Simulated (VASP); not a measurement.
# Energy of AlCu₃ along an even scaling of the cell

System: AlCu₃ (4 atoms in the cell).
Method: Kohn-Sham DFT of a periodic cell, PBEsol, VASP PAW PBE potentials, recommended, no spin polarisation (VASP 6.6.1).

The 7 runs differ only in the geometry, by an even scaling of the cell at fixed fractional positions. The structure derives from a Materials Project entry.

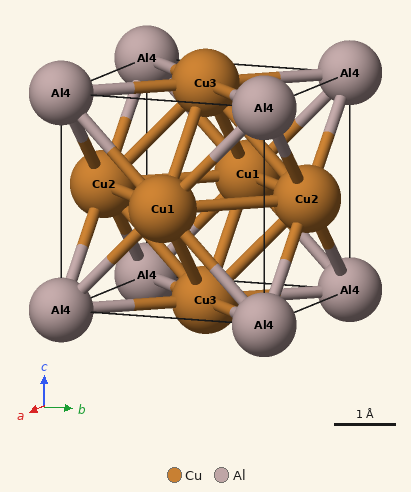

Figure 1. The structure of run 4 (ball-and-stick view of the cell of the calculation, seen slightly off an axis; atoms are numbered from 1 in the order of the input).

## INCAR of run 4
```
  PREC = Accurate
  ENCUT = 520
  EDIFF = 1E-7
  ISMEAR = -1
  SIGMA = 0.05
  LREAL = F
  LASPH = T
  NELM = 100
  ALGO = Normal
  ISIF = 2
  LWAVE = F
  LCHARG = T
  GGA = PS
  LELF = T
  LVHAR = T
  NBANDS = 26
```

## KPOINTS of run 4
```
Automatic mesh
0
Gamma
  7 7 7
```

## POSCAR of run 4
```
AlCu3
1.0
    3.6373766700      0.0000000000      0.0000000000
    0.0000000000      3.6373766700      0.0000000000
    0.0000000000      0.0000000000      3.6373766700
Cu Al
3 1
Direct
    0.0000000000      0.5000000000      0.5000000000
    0.5000000000      0.0000000000      0.5000000000
    0.5000000000      0.5000000000      0.0000000000
    0.0000000000      0.0000000000      0.0000000000
```

Command:
```bash
cat potpaw_PBE.64/Cu/POTCAR potpaw_PBE.64/Al/POTCAR > POTCAR
mpirun -np 1 vasp_std > vasp.out
```

Run 6 has the same physical settings and fractional positions; its lattice vectors (Å) are:
```
   3.685242    0.000000    0.000000
   0.000000    3.685242    0.000000
   0.000000    0.000000    3.685242
```

## Results, with one run withheld

| run | volume per atom (Å³) | free energy per atom, from the lowest run given (meV) | pressure (GPa) |
| --- | --- | --- | --- |
| 1 | 11.309 | 22.15 | 10.45 |
| 2 | 11.550 | 9.33 | 6.50 |
| 3 | 11.790 | 2.15 | 2.96 |
| 4 | 12.031 | 0.00 | −0.19 |
| 5 | 12.272 | 2.33 | −3.02 |
| 6 | 12.512 | ? | ? |
| 7 | 12.753 | 18.60 | −7.80 |

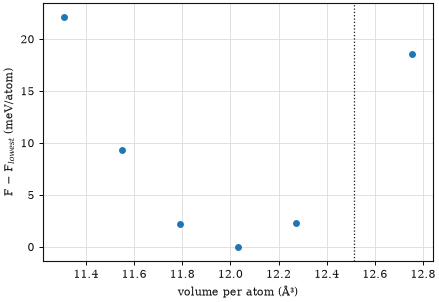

Figure 2. Free energy per atom of the runs given; the dotted line marks run 6.

Fit the runs given and predict run 6.

A cubic polynomial in V^(−2/3) (the Birch–Murnaghan form), fitted to the 6 runs given, misses them by at most 0.01 meV per atom. With x = V^(−2/3) − 0.19147 Å⁻², it reads F = 0.28313 + 639.25 x + 3.4981e+05 x² + 5.6937e+05 x³ (meV per atom). At run 6 it gives 8.66 meV per atom, and the run itself gives 8.68. The slope of the fit gives a pressure −dF/dV of −5.46 GPa there, and the run prints −5.55 GPa. The two needn't agree exactly: the fit is approximate, and the printed stress carries an error of its own. The fit has its minimum at 12.022 Å³ per atom, where V d²F/dV² gives 150 GPa: the bulk modulus at this level, since symmetry fixes the shape and the positions.

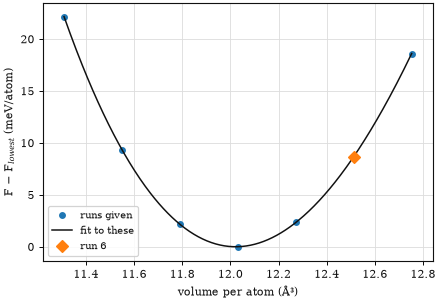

Figure 3. The fit and the withheld run.

## OSZICAR and lines of OUTCAR (run 6)
```
N       E                     dE             d eps       ncg     rms          rms(c)
DAV:   1     0.247178384388E+03    0.24718E+03   -0.15383E+04  1072   0.214E+03
DAV:   2    -0.393174269943E+01   -0.25111E+03   -0.24084E+03  1040   0.347E+02
DAV:   3    -0.220166424388E+02   -0.18085E+02   -0.17288E+02  1194   0.132E+02
DAV:   4    -0.224228175089E+02   -0.40618E+00   -0.40485E+00  1542   0.227E+01
DAV:   5    -0.224298545332E+02   -0.70370E-02   -0.70361E-02  1618   0.237E+00    0.181E+01
DAV:   6    -0.215358300135E+02    0.89402E+00   -0.48746E+01  1224   0.171E+02    0.124E+01
DAV:   7    -0.178324759521E+02    0.37034E+01   -0.12217E+01  1268   0.799E+01    0.102E+00
DAV:   8    -0.178112845470E+02    0.21191E-01   -0.55745E-01  1508   0.119E+01    0.130E+00
DAV:   9    -0.177810534842E+02    0.30231E-01   -0.65172E-02  1384   0.557E+00    0.887E-02
DAV:  10    -0.177812182349E+02   -0.16475E-03   -0.24904E-03  1518   0.735E-01    0.108E-01
DAV:  11    -0.177810345510E+02    0.18368E-03   -0.63205E-04  1350   0.567E-01    0.165E-02
DAV:  12    -0.177810347457E+02   -0.19467E-06   -0.48384E-05  1476   0.108E-01    0.455E-03
DAV:  13    -0.177810348626E+02   -0.11691E-06   -0.18821E-06  1598   0.229E-02    0.284E-03
DAV:  14    -0.177810344516E+02    0.41099E-06   -0.51742E-07  1118   0.166E-02    0.923E-04
DAV:  15    -0.177810344737E+02   -0.22113E-07   -0.34032E-08   602   0.415E-03
   1 F= -.17781034E+02 E0= -.17778976E+02  d E =-.411611E-02
[... from OUTCAR:]
  free energy    TOTEN  =       -17.78103447 eV
  energy without entropy =      -17.77691836  energy(sigma->0) =      -17.77897642
 E-fermi :   8.1333     XC(G=0): -12.2698     alpha+bet :-14.4076
  free  energy   TOTEN  =       -17.7810344737 eV
  energy  without entropy=      -17.7769183592  energy(sigma->0) =      -17.77897642
```

Wall time of the runs with 4 atoms in the input: PBEsol equation of state (6 runs), 22 to 32 s each; PBEsol single point, 27 s. They ran on one MPI rank of Intel Xeon Platinum 8259CL (Skylake/Cascade Lake). Each time covers all that its run computed. The hosts were shared with other jobs, which can slow a run.
